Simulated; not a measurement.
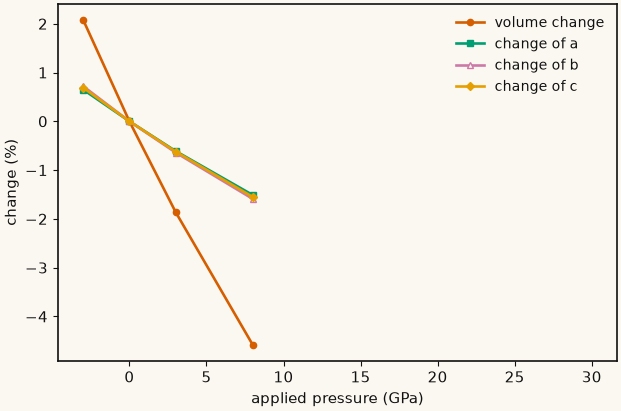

The plot gives the computed volume change, change of a, change of b and change of c against applied pressure for AlCu₃, space group Pmmn (No. 59).

The given structure:
```cif
data_structure
_symmetry_space_group_name_H-M 'P 1'
_symmetry_Int_Tables_number 1
_cell_length_a 4.1756
_cell_length_b 5.1183
_cell_length_c 4.4727
_cell_angle_alpha 90.000
_cell_angle_beta 90.000
_cell_angle_gamma 90.000
_cell_volume 95.59
loop_
_atom_site_label
_atom_site_type_symbol
_atom_site_fract_x
_atom_site_fract_y
_atom_site_fract_z
_atom_site_occupancy
Al1 Al 0.00000 0.00000 0.66420 1
Al2 Al 0.50000 0.50000 0.33580 1
Cu1 Cu 0.00000 0.50000 0.66810 1
Cu2 Cu 0.50000 0.00000 0.33190 1
Cu3 Cu 0.00000 0.25100 0.16390 1
Cu4 Cu 0.00000 0.74900 0.16390 1
Cu5 Cu 0.50000 0.24900 0.83610 1
Cu6 Cu 0.50000 0.75100 0.83610 1
```

Method: volume, enthalpy and cell of a crystal along a series of hydrostatic pressures at zero temperature, keeping its symmetry; changes are against the given cell; the k mesh follows the cell and the gap; plane waves with PAW datasets, Γ-centred k mesh. Level: PBEsol, no spin polarisation.

```csv
setting,value
wave cutoff,420 eV
occupations,Gaussian
k mesh at zero pressure,8×8×8
smearing width at zero pressure,0.1 eV
```

The points at applied pressure 15 GPa and 30 GPa are left out of the plot. What values does the calculation give there?

| applied pressure (GPa) | volume change (%) | change of a (%) | change of b (%) | change of c (%) |
| --- | --- | --- | --- | --- |
| 15 | −7.79 | −2.60 | −2.75 | −2.66 |
| 30 | −13.17 | −4.52 | −4.62 | −4.65 |

Time and hardware: 6 timed runs behind this (inputs of 8 atoms) needed 1.8 to 2.4 min of wall time each (median 2 min), on 2 threads of Arm Neoverse V2 or Intel Xeon Platinum 8375C (Ice Lake). For example: PBEsol cell relaxation, 1.8 min. Launch command: `dft run input.yaml --threads 2 --pin off --max-ram 5120MiB --backend cpu --events-out ev --progress --plain --runs-dir out`. The hosts were shared, and the program was a development build.
